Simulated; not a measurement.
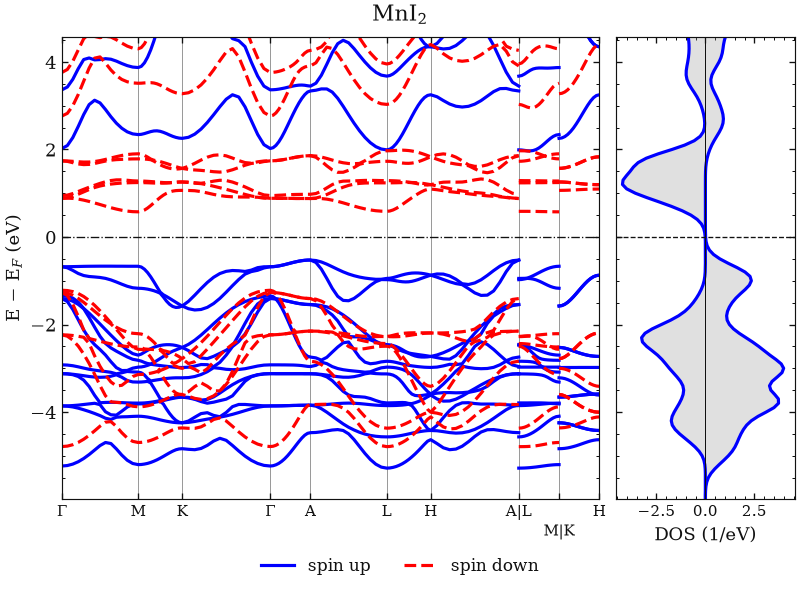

Band structure and density of states. Energies are counted from the Fermi level. Spin-down states are drawn negative. The DOS curve is built from the levels of the k mesh with Gaussians 0.55 eV wide, which also blur the band edges; ripples of that width can come from the mesh.

Q: What lattice type does the k path imply?

A: A hexagonal (primitive) lattice: the path Γ–M–K–Γ–A–L–H–A|L–M|K–H runs through the special points of its Brillouin zone.

System: CdI2-type MnI2, space group P-3m1, 3 atoms in the cell.

```xyz
3
Lattice="4.1600 0.0000 0.0000 -2.0800 3.6027 0.0000 0.0000 0.0000 6.8200" Properties=species:S:1:pos:R:3 pbc="T T T"
I     2.0800    1.2009    5.1150
I     0.0000    2.4018    1.7050
Mn    0.0000    0.0000    0.0000
```

PBEsol, built-in PAW, collinear spin, ferromagnetic start, no spin-orbit coupling, 7×7×4 k mesh, 420 eV cutoff, Fermi-Dirac smearing of 0.05 eV.

Q: What does the band structure say about the gap?

A: The bands leave a gap. The gap along this path is 1.10 eV and indirect, from the valence-band top at A to the conduction-band bottom at M; the smallest direct gap within one spin is 2.10 eV, at Γ. The top filled level has spin up and the bottom empty one spin down.

Q: Is the cell magnetic? Give the net moment.

A: The two spin channels differ: the cell has a net moment of 5.0 μB, with spin up in the majority.

The run ends ferromagnetic, with 5.00 μB a cell. The cell's inner coordinates are idealised or old. Spin-orbit coupling is left out, which matters for I. The magnetic state is the one that this start led to; another may lie lower. The PAW data sets were made with another functional. LDA, GGA and most meta-GGA functionals understate gaps.

Timing: a run of the PBEsol band structure behind this (3 atoms in its input) took 42 s of wall time on one thread of Intel Xeon at 2.3 GHz, with a peak memory of 0.68 GiB. Launch command: `dft run input.yaml --threads 1 --pin off --max-ram 3584MiB --backend cpu --events-out ev --progress --plain --runs-dir out`. The host was shared, and the program was a development build.
